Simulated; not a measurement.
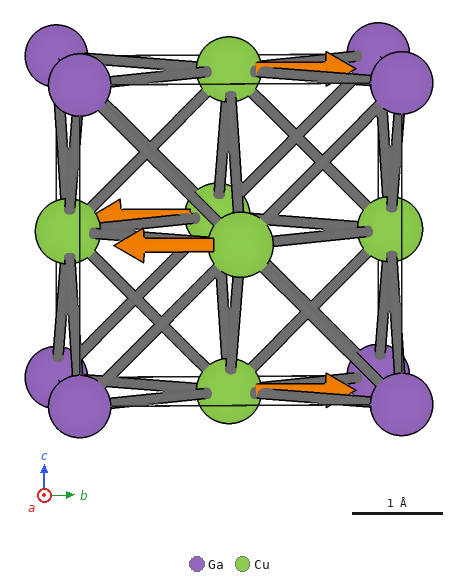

The lowest optical mode of solid GaCu3, space group Pm-3m (No. 221), at the zone centre. The orange arrows give the relative displacements of the atoms. The picture is a ball-and-stick view of the cell of the calculation, seen from a free direction.

The calculation used DFT LDA, scalar-relativistic, plane waves, PAW. Set-up: plane-wave cutoff 420 eV; k-point mesh 12 × 12 × 12; occupations fermi dirac; smearing width 0.15 eV; no spin polarisation.

The frequencies depend somewhat on the k-mesh and the smearing.

**Is this crystal at a minimum with respect to the drawn distortion?**

Yes: this softest mode has a real frequency, and so have all others here. That speaks for this wave vector alone: the rest of the zone isn't judged here. This is the T₂u mode (triply degenerate; one member of the set is drawn) at 161 cm⁻¹, the lowest optical level, silent by symmetry (neither infrared- nor Raman-active). The Ga atoms stay at rest; atoms of one kind move against one another, with no net shift of their sublattice.

Run time: the LDA phonon run behind this needed 5.7 min on one thread (processor not recorded). The program was a development build.
